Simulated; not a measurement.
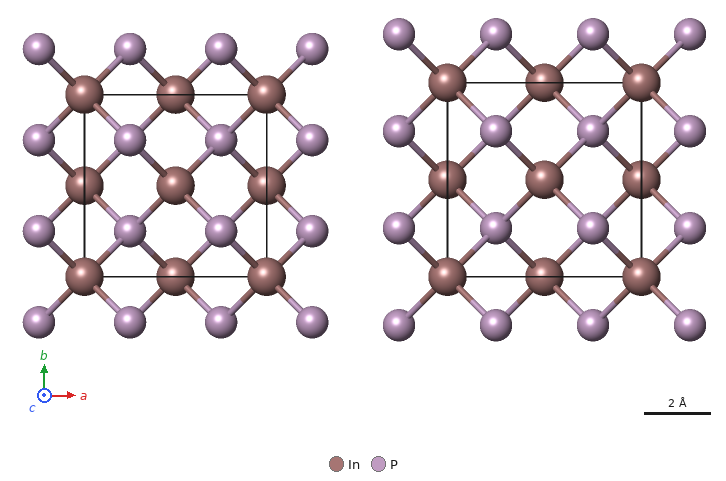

Two geometries of crystalline InP (a generated structure, set up in F-43m) (coarse preliminary run), drawn at one scale. One is the start of a relaxation, the other its converged end. A ball-and-stick model of the conventional cell (4 times the calculation's cell), seen along the c axis. Lengths and directions refer to the drawn axes.

Method: DFT PBE, scalar-relativistic, plane waves, PAW. Settings: plane-wave cutoff 420 eV; k-point mesh 6 × 6 × 6; occupations gaussian; smearing width 0.1 eV; no spin polarisation; cell and atoms relaxed; force threshold 0.05 eV/Å; at most 60 steps.

Which geometry has the lower energy?

The right one is the relaxed one. Case: N → P on all its sites, cell and atoms relaxed. The atoms keep their places relative to the cell (all moves are under 0.005 Å). The volume changes by +20.8 %, with a = b = c 5.595 → 5.958 Å (+6.5 %). Near-neighbour distances that change, for instance: In–P 2.423 → 2.580 Å. The space group stays F-43m (No. 216). After 3 accepted moves (4 points after the start) the energy has fallen by 209 meV per atom. All forces vanish by symmetry, so only the cell relaxes. Pressure: 17.49 GPa at the start and 0.04 GPa at the end. At 1 point the geometry stayed and the basis and grid were re-selected for the new cell (energy shift of 1.7 meV per atom at most each time). The run took 5.6 s on 1 thread of INTEL(R) XEON(R) PLATINUM 8581C CPU @ 2.30GHz (Emerald Rapids), on a shared host, peak memory 0.38 GiB.
